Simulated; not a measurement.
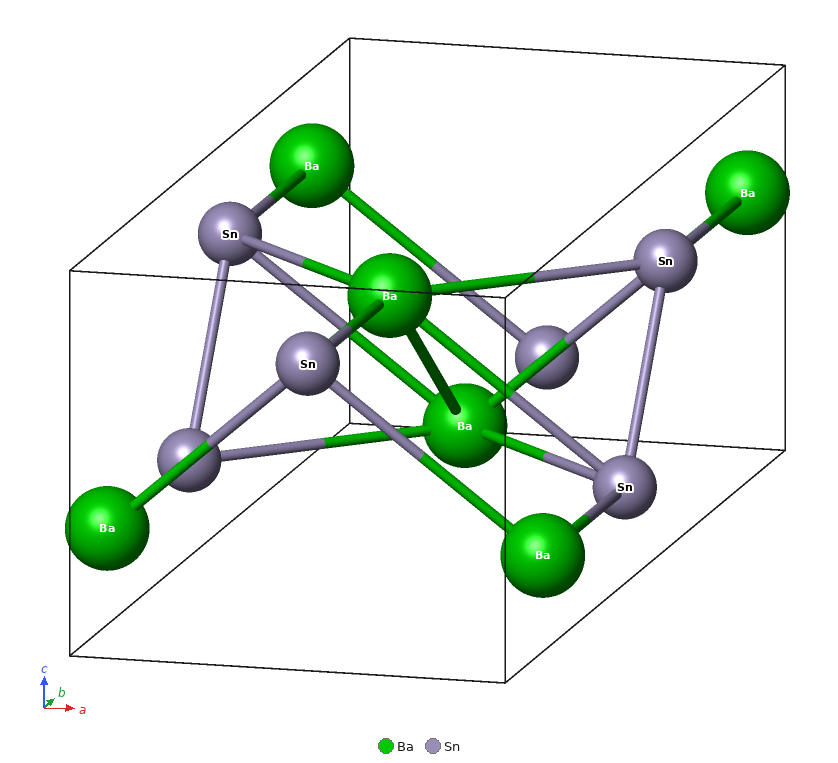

An orthographic ball-and-stick view of the structure, slightly off an axis. Thin lines show the conventional unit cell, with boundary atoms drawn in all their periodic places. Cell: a = 5.37 Å, b = 12.64 Å, c = 4.71 Å, α = 90.00°, β = 90.00°, γ = 90.00°.

The structure was taken from a structure as deposited in the Crystallography Open Database. Earlier steps of the study may have refined or changed the cell and positions. It went into a calculation with the program.

What is this?

The formula is BaSn. The atoms follow space group Cmcm (No. 63); the Bravais lattice is base-centred orthorhombic. Cell content 4 Ba, 4 Sn; Z = 4. Numbers of contacts at bonding distance: Ba 9 and Sn 9.

The numbers come from DFT r2SCAN, scalar-relativistic, plane waves, PAW, using cutoff 500 eV, k-points about 0.16 Å⁻¹ apart, Gaussian smearing of 0.1 eV, no spin polarisation.

Metal or not?

No gap: in this calculation bands cross the Fermi level.

What are the atomic charges by Bader's partition?

Ba +1.19 e; Sn -1.19 e.

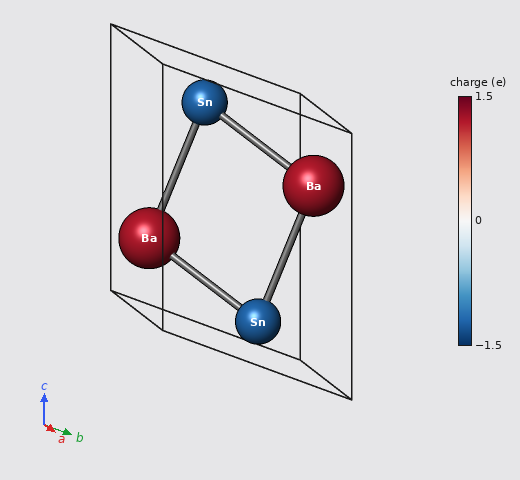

The atoms coloured by those charges. The run's cell of 4 atoms is drawn in a reduced setting, so axes and origin can differ from the first picture.

Is the structure relaxed at this level of theory?

Yes. All forces vanish to within 0.01 eV/Å. The pressure is 0.0 GPa, close to zero.

Run time: a run of the r2SCAN single point behind this (4 atoms in its input) took 4.8 min (wall time) on one thread of Arm Neoverse V1. Launch command: `dft run input.yaml --threads 1 --pin off --max-ram 2560MiB --backend cpu --events-out ev --progress --plain --runs-dir out`. The host was shared, so the time is rough. The program was a development build.
